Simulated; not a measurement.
Read the following structure.

```yaml
crystal:
  lattice:
    - [3.22666, 0.00000, 0.00000]
    - [-1.61333, 2.79437, 0.00000]
    - [0.00000, 0.00000, 7.66890]
  atoms:
    - { symbol: Hf, position: [0.00000, 0.00000, 0.00000] }
    - { symbol: N, position: [0.33333, 0.66667, 0.16667] }
    - { symbol: Hf, position: [0.66667, 0.33333, 0.33333] }
    - { symbol: N, position: [0.00000, 0.00000, 0.50000] }
    - { symbol: Hf, position: [0.33333, 0.66667, 0.66667] }
    - { symbol: N, position: [0.66667, 0.33333, 0.83333] }
```

### Before looking at a picture, describe the arrangement of atoms.

Its composition is HfN. The symmetry is that of R-3m (No. 166), on a rhombohedral (trigonal R) lattice. In the cell are 3 Hf, 3 N, which makes 3 formula units.

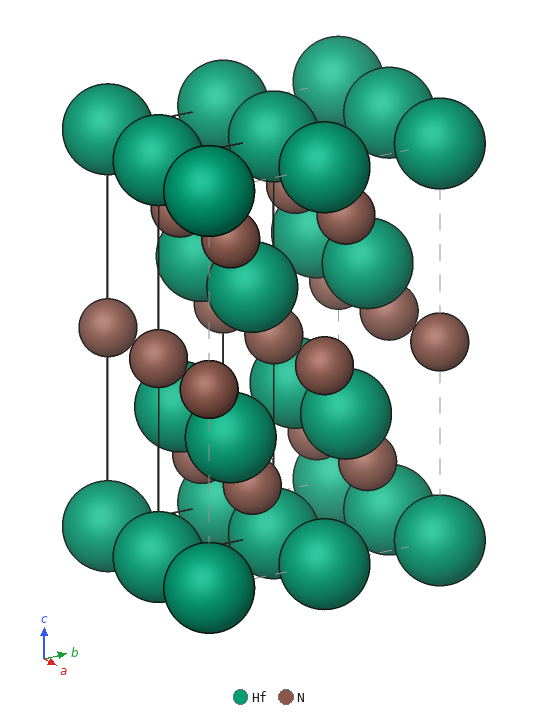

The crystal in a spheres-only representation, seen slightly off an axis. One conventional unit cell is drawn solid; the view covers 2×2×1 cells.

Origin of the cell: a structure as deposited in the Crystallography Open Database. The cell was then strained or its atoms displaced on purpose. The program was used for an electronic-structure calculation on it.

At this level of theory the cell isn't at rest (stretched, at -9 GPa), so its distances can differ from those at equilibrium, the more so the softer the solid.

Timing: the run behind this (2 atoms in its input) needed 5.8 s of wall time on one thread of Arm Neoverse V1, with a peak memory of 0.39 GiB. Command: `dft run input.yaml --threads 1 --pin off --max-ram 3072MiB --backend cpu --events-out ev --progress --plain --runs-dir out`. The host was shared, and the program was a development build.
